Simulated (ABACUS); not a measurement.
System: Bi₂Se₃ (space group R-3m).

Method: DFT in plane waves or numerical atomic orbitals with pseudopotentials, no spin polarisation; energies at scaled volumes of the given cell, shape and fractions fixed, counted from the fit's minimum, third-order Birch-Murnaghan fit (ABACUS 3.10.1). All runs: no spin polarisation.

- k mesh: 6×6×6
- occupations: Fermi–Dirac
- smearing width: 0.05 eV
- potentials: PseudoDojo NC SR 0.4.1 PBE standard
- wave cutoff: 1361 eV
- density cutoff: 5442 eV

Describe the result: the energy against volume, with one curve for each functional. The cases: PBEsol; LDA.

The fitted equilibrium volumes, smallest first, are LDA 28.073, PBEsol 28.848 Å³/atom. The fitted bulk moduli, smallest first, are PBEsol 61.7, LDA 66.4 GPa.

PBEsol:
```json
{"volume (Å³/atom)": "26.68", "energy (meV/atom)": "36.40"}
{"volume (Å³/atom)": "27.81", "energy (meV/atom)": "7.69"}
{"volume (Å³/atom)": "28.95", "energy (meV/atom)": "0.06"}
{"volume (Å³/atom)": "30.08", "energy (meV/atom)": "9.39"}
```

LDA:
```json
{"volume (Å³/atom)": "26.68", "energy (meV/atom)": "15.86"}
{"volume (Å³/atom)": "27.81", "energy (meV/atom)": "0.52"}
{"volume (Å³/atom)": "28.95", "energy (meV/atom)": "5.31"}
{"volume (Å³/atom)": "30.08", "energy (meV/atom)": "26.20"}
```

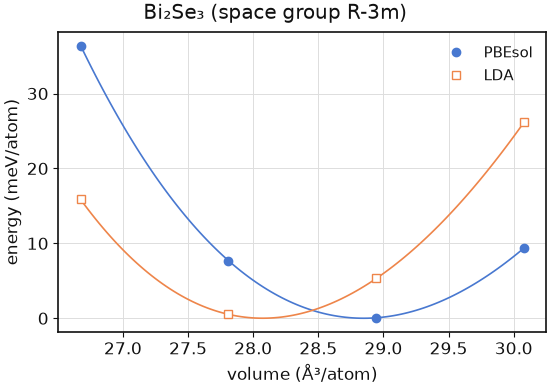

Note: home made orbitals; spin-orbit coupling left out, heavy elements; the atomic fractions, and in a volume scan the shape, are frozen while scaling, which makes layered, chain and framework solids too stiff.

Wall times with 5 atoms in the input: LDA equation of state (5 runs), 31 s to 2.2 min each; PBEsol equation of state (5 runs), 33 s to 2.4 min each. They ran on 4 MPI ranks of AMD EPYC 7R43 (Zen 3). Launch command: `OMP_NUM_THREADS=1 mpirun -np 4 abacus > log`. This isn't a like-for-like benchmark. The hosts were shared, so the times are rough.
